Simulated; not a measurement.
# Geometry relaxation of ZnS (part 1 of 2)

- system: ZnS (F-43m, 2 atoms in the cell)
- method: DFT PBEsol, scalar-relativistic, plane waves, PAW, no spin polarisation

The structure derives from an entry of the Crystallography Open Database. It belongs to a series of runs on one base structure; here: relaxed at 50 GPa. Figures and captions count atoms from 1; the log counts them from 0 in places.

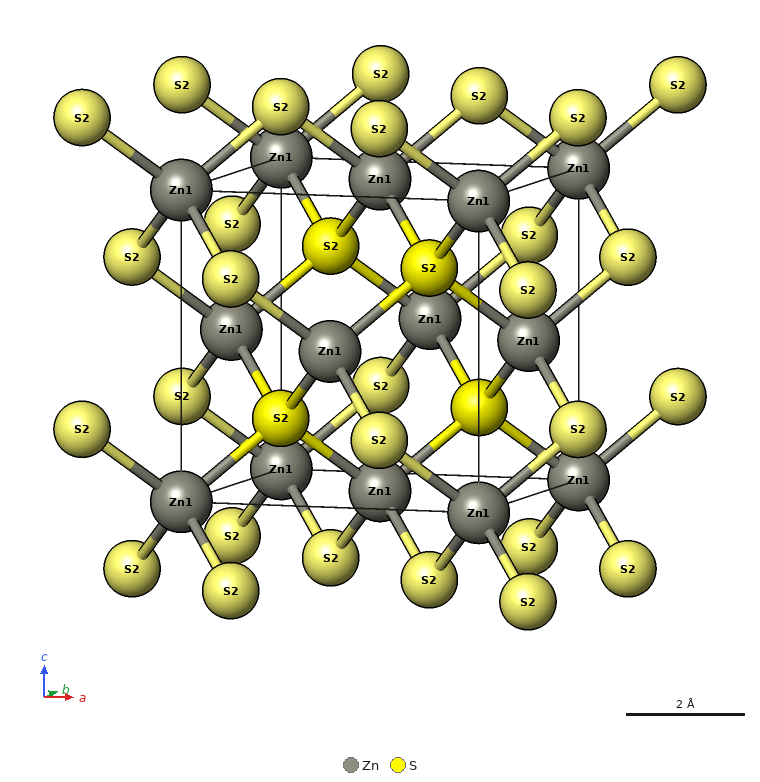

Figure 1. The input geometry (ball-and-stick view of the cell 4 times as large as that of the calculation, set on its symmetry axes, seen slightly off an axis; neighbours outside the cell are drawn fainter; atoms are numbered from 1 in the order of the input).

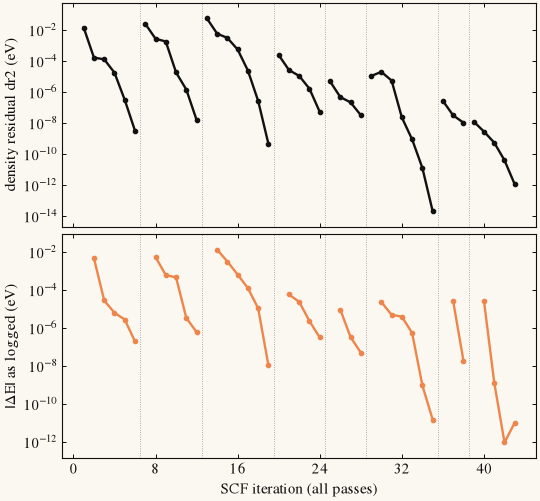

Figure 2. Convergence of the self-consistent field: density residual dr2 and size of the energy change against the SCF iteration. The dotted lines part the SCF passes of the relaxation: geometry steps, rejected trials and re-solves on a re-selected basis. The 8 passes take 3 to 7 iterations each, 43 in all.

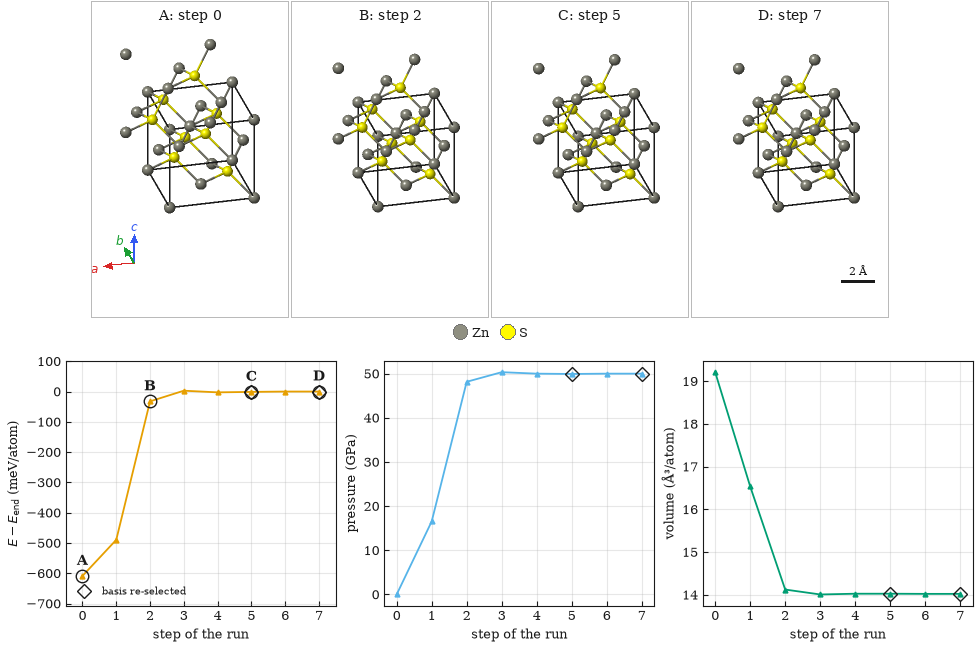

Figure 3. Frames of the relaxation (ball-and-stick view of the cell 4 times as large as that of the calculation, set on its symmetry axes, repeated 1 × 2 × 1, seen at an oblique angle) above the curves, on which the letters mark them (the first geometry is step 0 here and step 1 in the log).

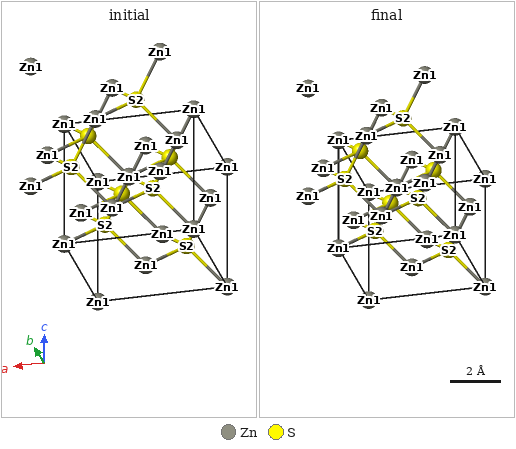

Figure 4. Before (left) and after (right) the relaxation, at one scale (ball-and-stick view of the cell 4 times as large as that of the calculation, set on its symmetry axes, repeated 1 × 2 × 1, seen at an oblique angle). The atoms keep their places relative to the cell (all moves are under 0.005 Å). Cell: a = b = c 5.357 → 4.823 Å (−10.0 %). Volume −27.0 %. Among the contacts that change: Zn1–S2 2.319 → 2.088 Å. The space group stays F-43m (No. 216). Over 5 geometry steps the energy rises by 609 meV per atom. With the target pressure of 50 GPa, the enthalpy E + pV changes by −1011 meV per atom. All forces vanish by symmetry, so only the cell relaxes. The pressure goes from 0.00 to 50.00 GPa. 1 further SCF at an unchanged geometry re-selected the plane-wave basis for the new cell. The energy change given includes the shifts at the re-selections in mid-walk, which come without any move. A last SCF at the same geometry on a re-selected plane-wave basis shifts the energy by next to nothing (0.0 meV per atom). (Atoms are counted from 1 in the order of the input.)

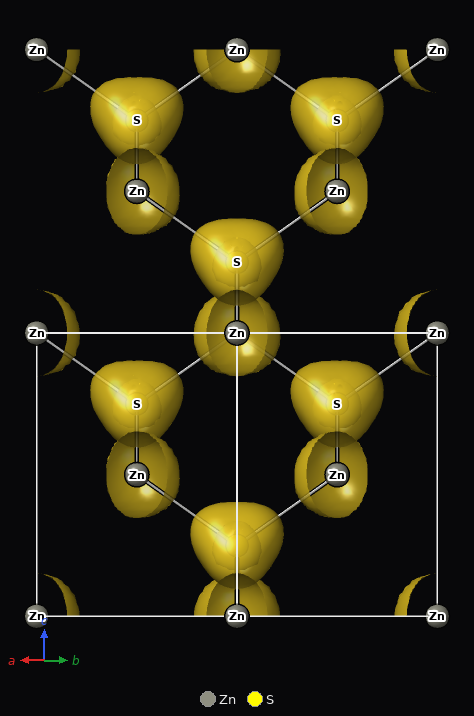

Figure 5. Isosurface of the valence electron density at 1 e/Å³ (yellow), seen along [110]. Sticks mark near contacts. The outline is the cell set on symmetry axes. At this value the density breaks into separate islands; it holds about 55 % of the electrons treated as valence. It is pinched off along the Zn–S (2.09 Å) contacts. On the grid the lowest density along these lines, outside the cores, is 0.76 e/Å³ (Zn–S, 2.09 Å). The plotted fields are those of the smooth pseudo-waves, so they aren't physical inside the PAW spheres.

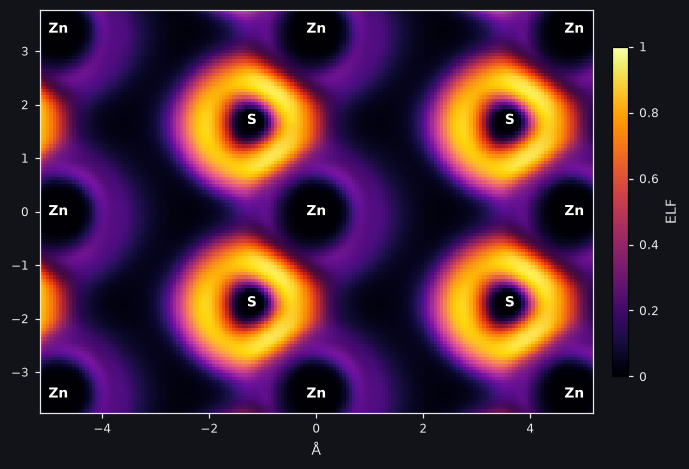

Figure 6. ELF on the (011) plane of the conventional cell. Zn–S (2.09 Å): the ELF is about 0.60 at the midpoint.

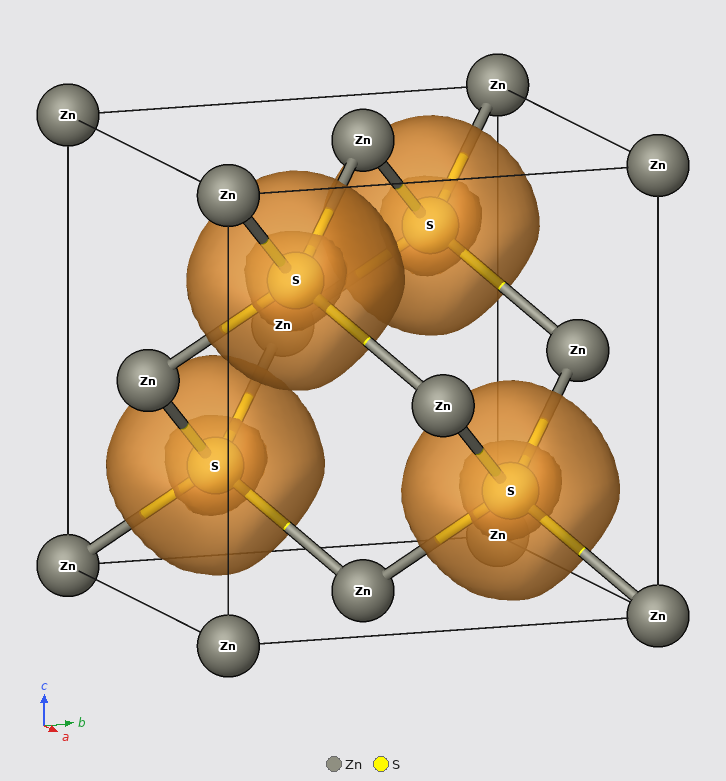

Figure 7. Isosurface of the ELF at 0.65 (orange), seen slightly off an axis. Core shells and regions of very low density are left out. Sticks mark near contacts. The outline is the cell set on symmetry axes. Values along some short contacts: Zn–S (2.09 Å): the ELF is about 0.60 at the midpoint.

These pictures come from the run below.

The input:
```yaml
crystal:
  lattice:
    - [0.0, 2.6782590745, 2.6782590745]
    - [2.6782590745, 0.0, 2.6782590745]
    - [2.6782590745, 2.6782590745, 0.0]
  atoms:
    - { symbol: Zn, position: [0.0, 0.0, 0.0] }
    - { symbol: S, position: [0.75, 0.75, 0.75] }
basis:
  ecutwfc: 420
kpoints:
  mp_grid: { grid: [10, 10, 10] }
hamiltonian:
  xc: pbesol
scf:
  occupations: { method: fixed }
output:
  forces: true
  stress: true
  eigenvalues: true
  write_density: true
  write_potential: true
  elf: true
  volumetric_format: npy
relax:
  adjacent_minimum: "off"
  f_tol: 0.001
  max_steps: 60
  cell: { stress_tol: 0.02, p_target: 50.0 }
```

Command:
```bash
dft run input.yaml --threads 1 --pin off --max-ram 3072MiB --backend cpu --events-out ev --progress --plain --runs-dir out
```

The program's output:
```
Engine: dft, x86_64-unknown-linux-gnu
Pseudopotentials: kind: paw
Pseudopotential: Zn, paw, valence charge 12, recommended cutoff 420 eV (normal), Zn.paw
Pseudopotential: S, paw, valence charge 6, recommended cutoff 420 eV (normal), S.paw
Functional definition: PBEsol
  exchange = pbesol_x
  correlation = pbesol_c
Crystal: 2 atoms, lattice volume = 38.423 Å³
Basis set: ecut = 420 eV, 749 PW (Γ), exchange–correlation on 54×54×54 points (8 copies of the dense FFT grid, shifted against one another)
Bands: 13, of which v1, the nominal top of the filled ones, is band 9 counted from 1 (8 counted from 0)
Symmetry: 24 space group operations
Space group: F-43m (ITA 216), of the structure as read, at distance tolerance 3.4e-5 Å
k-points: 47 of 1000 (time reversal used)
Non-local potential: Zn, projectors of the file, l = 0: 2, l = 1: 2, l = 2: 3, l = 3: 1
Non-local potential: S, projectors of the file, l = 0: 2, l = 1: 2, l = 2: 2
PAW form: soft (Blöchl's): semilocal exchange-correlation on the pseudo side does not see the compensation charge
PAW frozen core: Zn, regenerated for the run's functional, and the local potential with it (the file was generated under x = pbe(κ = 0.804, μ = 0.2195149727645171), c = pbe(β = 0.06672455060314922))
PAW frozen core: S, regenerated for the run's functional, and the local potential with it (the file was generated under x = pbe(κ = 0.804, μ = 0.2195149727645171), c = pbe(β = 0.06672455060314922))
PAW one-centre angular grid: Zn, 590 points (default); XC on 64 Gauss nodes
PAW one-centre angular grid: S, 110 points (default); XC on 64 Gauss nodes
Initial density: superposition of atomic densities (neutral atoms: chi_scale 0, normalization atom), corrected by the library's trained network
Initial wavefunctions: pseudopotential atomic-orbital guess
Functional: x = pbesol(κ = 0.804, μ = 0.12345679012345678), c = pbesol(β = 0.046)
SCF iter   1: F=—  HF=-4167.445004 eV  |F-HF|=—  |Δ(HF+E_count)|=         —  Δρ=5.59e-3  dr2=1.39e-2  ethr=1.77e-3  ⟨swp⟩=5.1  Hψ=3303  notcnv=0  defer=87
preconditioner: auto → none  [insulator: Δε(μ)=2.031 eV  Ē_g=12.223 eV  n_scr=14 (ndim 8)  ℏωp=25.4 eV  f_vac=0.023  ε∞_Penn≈5.3]
SCF iter   2: F=—  HF=-4167.440444 eV  |F-HF|=—  |Δ(HF+E_count)|=   4.56e-3  Δρ=9.00e-4  dr2=1.61e-4  ethr=7.70e-5  ⟨swp⟩=3.0  Hψ=1509  notcnv=0  defer=89
SCF iter   3: F=—  HF=-4167.440471 eV  |F-HF|=—  |Δ(HF+E_count)|=   2.74e-5  Δρ=7.72e-4  dr2=1.25e-4  ethr=8.95e-7  ⟨swp⟩=2.0  Hψ=1081  notcnv=0  defer=89
SCF iter   4: F=—  HF=-4167.440477 eV  |F-HF|=—  |Δ(HF+E_count)|=   6.12e-6  Δρ=2.41e-4  dr2=1.71e-5  ethr=6.94e-7  ⟨swp⟩=2.0  Hψ=1039  notcnv=0  defer=57
SCF iter   5: F=—  HF=-4167.440480 eV  |F-HF|=—  |Δ(HF+E_count)|=   2.71e-6  Δρ=3.62e-5  dr2=3.04e-7  ethr=9.51e-8  ⟨swp⟩=2.0  Hψ=985  notcnv=0
SCF iter   6: F=-4167.440480 eV  HF=-4167.440480 eV  |F-HF|=4.16e-9  |Δ(HF+E_count)|=   1.89e-7  Δρ=3.91e-6  dr2=3.11e-9  ethr=5.56e-10  ⟨swp⟩=10.0  Hψ=4940  notcnv=0
SCF 1 converged in 6 iterations: F = -4167.440480 eV  dr2 = 3.11e-9
  greatest PAW one-centre occupation: 0.983 electrons in one spin orbital (limit 2), on the Zn atom at site 0 (counted from 0), in its partial waves of l = 2
relax step   1: F+E_penalty+E_count = -4167.44048027 eV  Δ(F+E_penalty+E_count) = +0.000e0 eV  max|allowed force component| = 1.573e-16 eV/Å  Δτ_max = 0.0000 Å  P = -0.003 GPa  Ω = 38.423 Å³  (6 SCF iters, dr2 threshold 1.00e-7 eV, accepted)
Crystal: 2 atoms, lattice volume = 33.073 Å³
Basis set: ecut = 420 eV, 645 PW (Γ), exchange–correlation on 54×54×54 points (8 copies of the dense FFT grid, shifted against one another)
Initial density: handed on by an earlier stage of this run
Initial wavefunctions: those handed on with the density
iter 1 solved again at ethr=1.32e-4 eV; its pass at ethr=3.10e-3 eV (dr2=2.37e-2 eV) is discarded
SCF iter   1: F=—  HF=-4167.208334 eV  |F-HF|=—  |Δ(HF+E_count)|=         —  Δρ=9.79e-3  dr2=2.43e-2  ethr=1.32e-4  ⟨swp⟩=1.0  Hψ=3839  notcnv=0  defer=78
preconditioner: auto → none  [insulator: Δε(μ)=2.769 eV  Ē_g=13.014 eV  n_scr=8 (ndim 8)  ℏωp=27.4 eV  f_vac=0.000  ε∞_Penn≈5.4]
SCF iter   2: F=—  HF=-4167.203015 eV  |F-HF|=—  |Δ(HF+E_count)|=   5.32e-3  Δρ=2.59e-3  dr2=2.67e-3  ethr=1.32e-4  ⟨swp⟩=2.2  Hψ=1070  notcnv=0  defer=89
SCF iter   3: F=—  HF=-4167.202421 eV  |F-HF|=—  |Δ(HF+E_count)|=   5.94e-4  Δρ=3.30e-3  dr2=1.75e-3  ethr=1.48e-5  ⟨swp⟩=2.3  Hψ=1464  notcnv=0  defer=89
SCF iter   4: F=—  HF=-4167.201968 eV  |F-HF|=—  |Δ(HF+E_count)|=   4.52e-4  Δρ=2.65e-4  dr2=1.78e-5  ethr=9.70e-6  ⟨swp⟩=2.1  Hψ=1106  notcnv=0  defer=89
SCF iter   5: F=—  HF=-4167.201972 eV  |F-HF|=—  |Δ(HF+E_count)|=   3.28e-6  Δρ=9.09e-5  dr2=1.40e-6  ethr=9.88e-8  ⟨swp⟩=2.0  Hψ=1034  notcnv=0  defer=18
SCF iter   6: F=-4167.201972 eV  HF=-4167.201972 eV  |F-HF|=1.61e-8  |Δ(HF+E_count)|=   5.92e-7  Δρ=7.41e-6  dr2=1.55e-8  ethr=1.11e-9  ⟨swp⟩=10.7  Hψ=5276  notcnv=0
SCF 2 converged in 6 iterations: F = -4167.201972 eV  dr2 = 1.55e-8
  greatest PAW one-centre occupation: 0.981 electrons in one spin orbital (limit 2), on the Zn atom at site 0 (counted from 0), in its partial waves of l = 2
relax step   2: F+E_penalty+E_count = -4167.20197233 eV  Δ(F+E_penalty+E_count) = +2.385e-1 eV  max|allowed force component| = 6.361e-17 eV/Å  Δτ_max = 0.0000 Å  P = +16.533 GPa  Ω = 33.073 Å³  energy of the carried Pulay correction = +2.301e-3 eV  (6 SCF iters, dr2 threshold 2.00e-7 eV, accepted)
Crystal: 2 atoms, lattice volume = 28.244 Å³
Basis set: ecut = 420 eV, 537 PW (Γ), exchange–correlation on 54×54×54 points (8 copies of the dense FFT grid, shifted against one another)
iter 1 solved again at ethr=3.00e-4 eV; its pass at ethr=3.10e-3 eV (dr2=5.40e-2 eV) is discarded
SCF iter   1: F=—  HF=-4166.304677 eV  |F-HF|=—  |Δ(HF+E_count)|=         —  Δρ=1.62e-2  dr2=5.49e-2  ethr=3.00e-4  ⟨swp⟩=1.0  Hψ=3973  notcnv=0  defer=42
preconditioner: auto → none  [insulator: Δε(μ)=2.358 eV  Ē_g=13.929 eV  n_scr=8 (ndim 8)  ℏωp=29.6 eV  f_vac=0.000  ε∞_Penn≈5.5]
SCF iter   2: F=—  HF=-4166.291674 eV  |F-HF|=—  |Δ(HF+E_count)|=   1.30e-2  Δρ=4.39e-3  dr2=5.68e-3  ethr=3.00e-4  ⟨swp⟩=2.5  Hψ=1112  notcnv=0  defer=86
SCF iter   3: F=—  HF=-4166.288590 eV  |F-HF|=—  |Δ(HF+E_count)|=   3.08e-3  Δρ=4.65e-3  dr2=3.00e-3  ethr=3.15e-5  ⟨swp⟩=2.6  Hψ=1503  notcnv=0  defer=88
SCF iter   4: F=—  HF=-4166.287954 eV  |F-HF|=—  |Δ(HF+E_count)|=   6.36e-4  Δρ=1.74e-3  dr2=5.37e-4  ethr=1.66e-5  ⟨swp⟩=2.8  Hψ=971  notcnv=0  defer=87
SCF iter   5: F=—  HF=-4166.287832 eV  |F-HF|=—  |Δ(HF+E_count)|=   1.22e-4  Δρ=3.58e-4  dr2=2.35e-5  ethr=2.99e-6  ⟨swp⟩=2.9  Hψ=1100  notcnv=0  defer=80
SCF iter   6: F=—  HF=-4166.287822 eV  |F-HF|=—  |Δ(HF+E_count)|=   1.06e-5  Δρ=3.55e-5  dr2=2.60e-7  ethr=1.31e-7  ⟨swp⟩=2.6  Hψ=998  notcnv=0
SCF iter   7: F=-4166.287822 eV  HF=-4166.287822 eV  |F-HF|=2.36e-11  |Δ(HF+E_count)|=   1.04e-8  Δρ=1.45e-6  dr2=4.41e-10  ethr=1.11e-9  ⟨swp⟩=10.0  Hψ=5173  notcnv=0
SCF 3 converged in 7 iterations: F = -4166.287822 eV  dr2 = 4.41e-10
  greatest PAW one-centre occupation: 0.980 electrons in one spin orbital (limit 2), on the Zn atom at site 0 (counted from 0), in its partial waves of l = 2
```

Cost: the PBEsol cell relaxation behind this (2 atoms in its input) took 19 s of wall time on one thread of Intel Xeon 6975P-C (Granite Rapids), with a peak memory of 0.36 GiB. The host was shared, so the time is rough. The program was a development build.
